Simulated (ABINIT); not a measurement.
# SnSe$_{2}$: geometry relaxation (part 4 of 4)

The same run, continued: SnSe$_{2}$ (3 atoms in the cell); Kohn-Sham DFT of a periodic cell, PBEsol, JTH PAW PBE v2.0, no spin polarisation (ABINIT 10.8.3); cutoff 598.65 eV, 8×8×5 k-mesh, fermi-dirac of 0.05 eV. The structure derives from an entry of the Crystallography Open Database.

Geometry of the input (Å; fractional positions):
```
3.8110  0.0000  0.0000
-1.9055  3.3004  0.0000
0.0000  0.0000  6.1360
Sn 0.0000  0.0000  0.0000
Se 0.6667  0.3333  0.7510
Se 0.3333  0.6667  0.2490
```

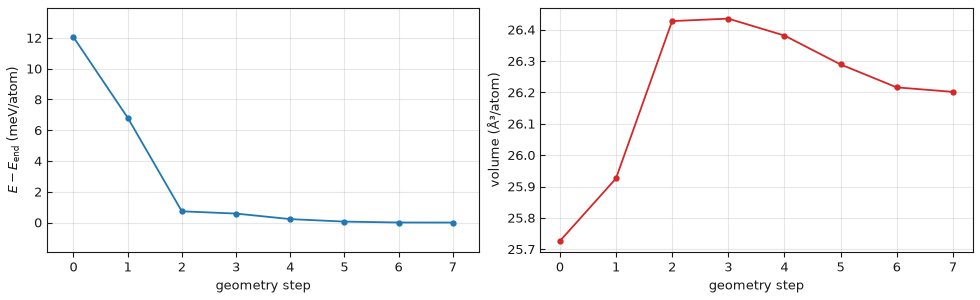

Progress of the relaxation, step by step (steps are counted from 0).

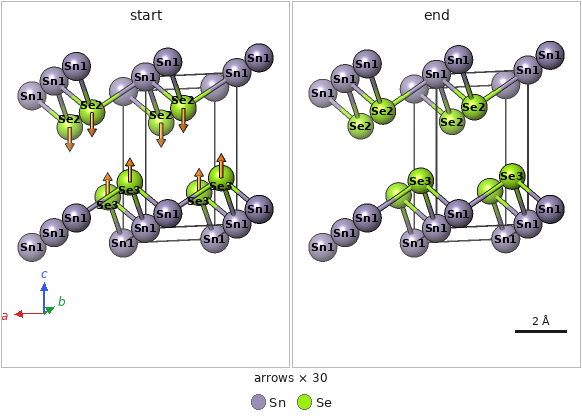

Before (left) and after (right) the relaxation, at one scale (ball-and-stick view of the cell of the calculation, repeated 2 × 2 × 1, seen at an oblique angle). The orange arrows give the displacements (without the part carried along by the change of the cell), magnified 30 times. The largest moves relative to the cell, 0.034 Å, are those of Se2 and Se3. Sn stays in place. Cell: a = b 3.811 → 3.814 Å (+0.1 %), c 6.136 → 6.238 Å (+1.7 %). Volume +1.8 %. Among the contacts that change: Sn1–Se2 2.679 → 2.715 Å. The space group stays P-3m1 (No. 164). After 7 geometry steps the energy has fallen by 12.1 meV per atom. Largest force component: 0.61 eV/Å at the start, 0.012 eV/Å at the end. (Atoms are counted from 1 in the order of the input.)

Key numbers:

```csv
quantity,value
outcome,converged
space group (tolerance 0.01 Å),P-3m1 (164)
electrons treated,26
free energy,−2419.5014 eV
Fermi energy,1.918 eV
gap on the k-point mesh,0.58 eV
pressure,−0.01 GPa
final volume,78.61 Å³
largest force (length of the vector) at the end,0.012 eV/Å
final cell,"a = 3.814 Å, b = 3.814 Å, c = 6.238 Å, α = 90.00°, β = 90.00°, γ = 120.00°"
wall time,8.3 min
peak memory,0.2 GiB
```

Hardware: one thread of Arm Neoverse V2. The host was shared with other jobs.
